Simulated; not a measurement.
## Electronic structure of Al₄CrGa₃N₈ (cell charge +1, with a compensating background) (cell with a defect) in real space

```xyz
16
Lattice="3.1683 3.1683 -4.4631 -3.1683 3.1683 4.4631 3.1683 -3.1683 4.4631" Properties=species:S:1:pos:R:3 pbc="T T T"
Al    1.6070    1.6070    2.2316
Al    1.5613    1.5613    6.6947
Al   -1.5613    1.5613    6.6947
Al    1.5613   -1.5613    6.6947
Cr    0.0000    3.1683    0.0000
Ga    3.1683    0.0000    0.0000
Ga    0.0000    0.0000    8.8800
Ga    0.0000    0.0000    4.5095
N     1.6319    0.0000    3.3369
N    -1.5782    3.1683    3.2961
N     1.5782    3.1683    3.2961
N     1.5364    3.1683   -1.1262
N     3.1683    1.5782    1.1670
N     0.0000    4.7047    1.1262
N     0.0000    1.5900    5.6302
N     0.0000    1.6319    1.1262
```

Spin-polarised.

Computed with an electronic-structure code, DFT PBE, scalar-relativistic, plane waves, PAW.

Core electrons are frozen (PAW), and the valence fields are smoothed inside the atomic spheres.

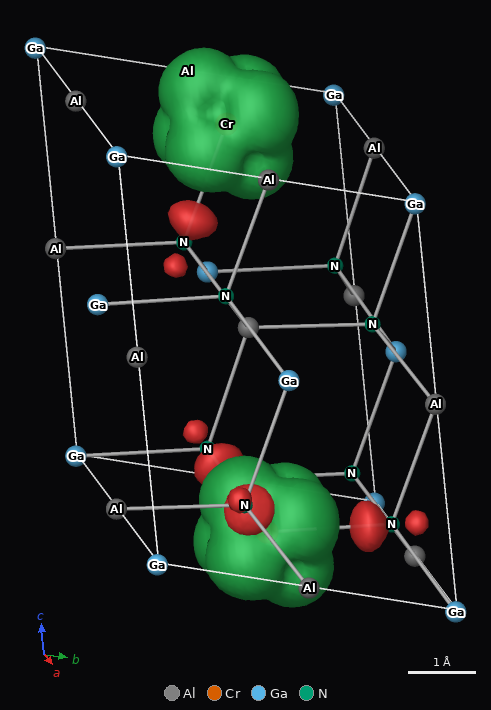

Figure 1. Isosurfaces of the spin density (up minus down) at +0.04 (green) and −0.04 e/Å³ (red), seen slightly off an axis. Sticks mark near contacts.

### Where is the spin, and how is it ordered?

The spin density sits on Cr: +1.6 μB in one cell of 16 atoms: a single local moment. The cell of the calculation (16 atoms) carries 2.0 μB of net spin moment.

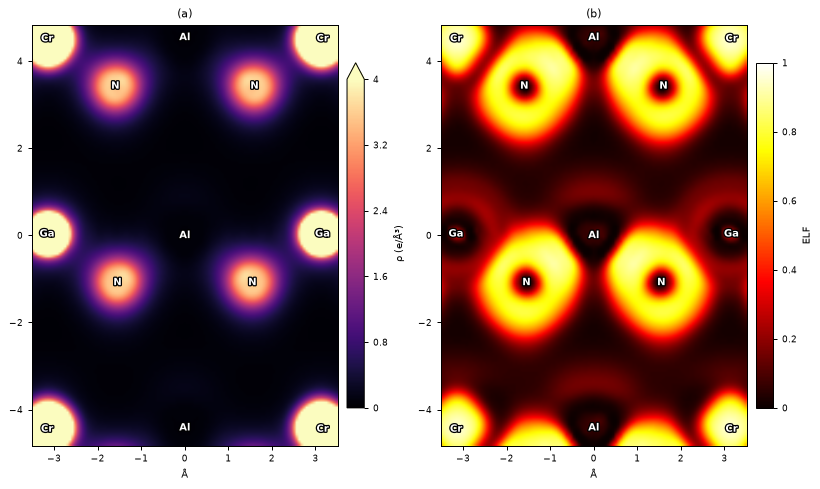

Figure 2. (a) valence electron density; (b) ELF on the (011) plane of the calculation cell.

### What do the fields say about this system?

- The section cuts through Al, Cr, Ga and N sites.
- Al–N (1.89 Å): ρ at the midpoint is about 0.69 e/Å³; the ELF peaks at about 0.90 between the atoms; a polar covalent bond.
- Cr–N (1.90 Å): ρ is about 0.88 e/Å³ halfway; the ELF peaks at about 0.85 in the valence shell of N, 0.6 Å from its nucleus, and is about 0.35 at the midpoint.
- Ga–N (1.96 Å): the density is about 0.71 e/Å³ at the midpoint; the ELF peaks at about 0.85 in the valence shell of N, 0.7 Å from its nucleus, and is about 0.45 at the midpoint.
- Al–N (1.95 Å): ρ at the midpoint is about 0.61 e/Å³; the ELF peaks at about 0.90 between the atoms, as expected for a shared but strongly polarised pair.
- Between the atoms the lowest density in this plane is 0.04 e/Å³.
- The features right at Cr lie inside the PAW spheres, where the map follows smoothed inner orbitals and isn't to be read closely.

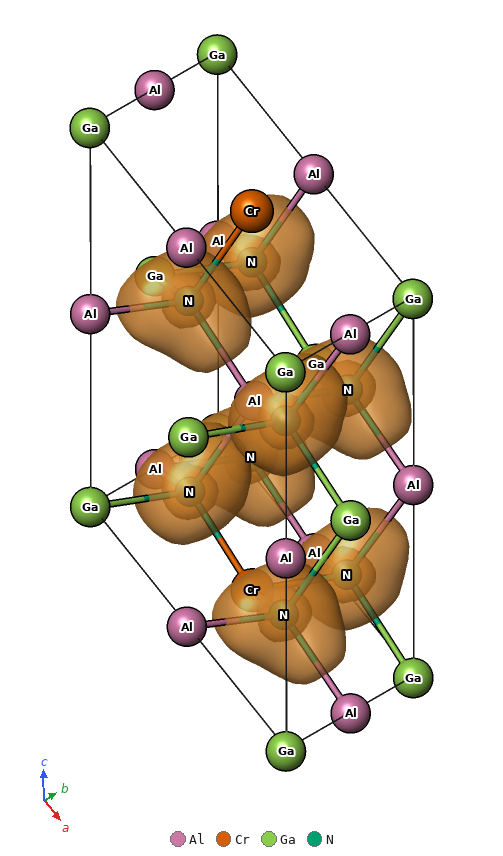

Figure 3. Isosurface of the electron localisation function at 0.7 (orange), seen slightly off an axis. Only the valence region is drawn (cores and ρ < 0.01 e/Å³ removed). Sticks mark near contacts.

### Where are the electrons localised?

At this value the surface marks out eight regions on N in which the atom's valence shell and bonds are merged, counted in one cell of 16 atoms. Any copies at cell faces, edges or corners count once.

### Does the calculation give a band gap?

It is gapped, with a Kohn–Sham gap of 0.85 eV on the k-point mesh, an upper bound to the gap of this method.

Time and hardware: the PBE relaxation behind this (16 atoms in its input) took 14 s of wall time on 4 threads of Arm Neoverse V1, with a peak memory of 0.68 GiB. Launch command: `dft run input.yaml --threads 4 --pin off --max-ram 10240MiB --backend cpu --events-out ev --progress --plain --runs-dir out`. The host was shared, and the program was a development build.
